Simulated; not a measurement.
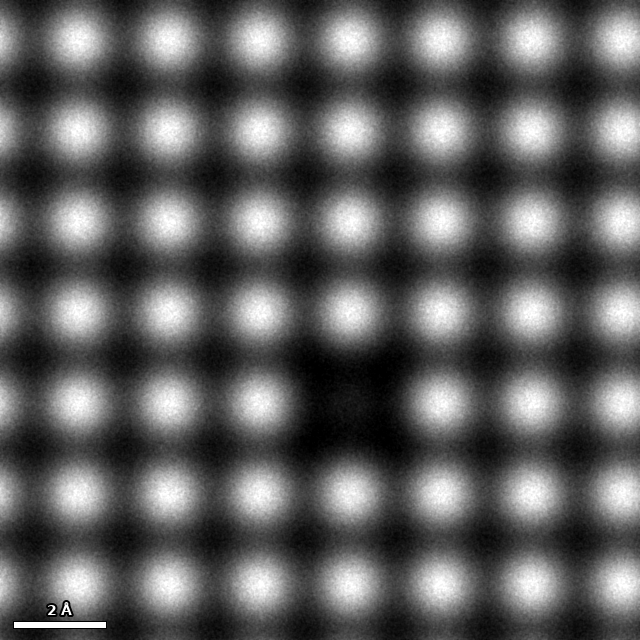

Dark-field STEM-like image of Pt (Fm-3m, No. 225) along [001]. Simulation: incoherent imaging, intensity Z^1.8 per atom, probe width 1.19 Å, thin sample. The probe carries 25 % of its weight in a tail 2.5 times as wide. Shot noise was added.

The sample is 1 repeat (4.0 Å) thick. One point defect was put into the perfect crystal, without relaxing the atoms around it. Brightness is counted from the darkest point of the image. Host structure: coordinates from a relaxation with the program, DFT PBE, scalar-relativistic, plane waves, PAW.

Q: Where is the defect (in Å from the left and the top edge), and what does its contrast suggest?

A: At about 8 Å from the left and 9 Å from the top. The column has all but vanished there, which points to a vacancy or a much lighter atom. The column holds 1 atom (Pt) through the sample, and one Pt atom is replaced by Ni, so its peak vanishes.

The PBE cell relaxation behind this took 12 s of wall time on one thread (processor not recorded). The program was a development build.
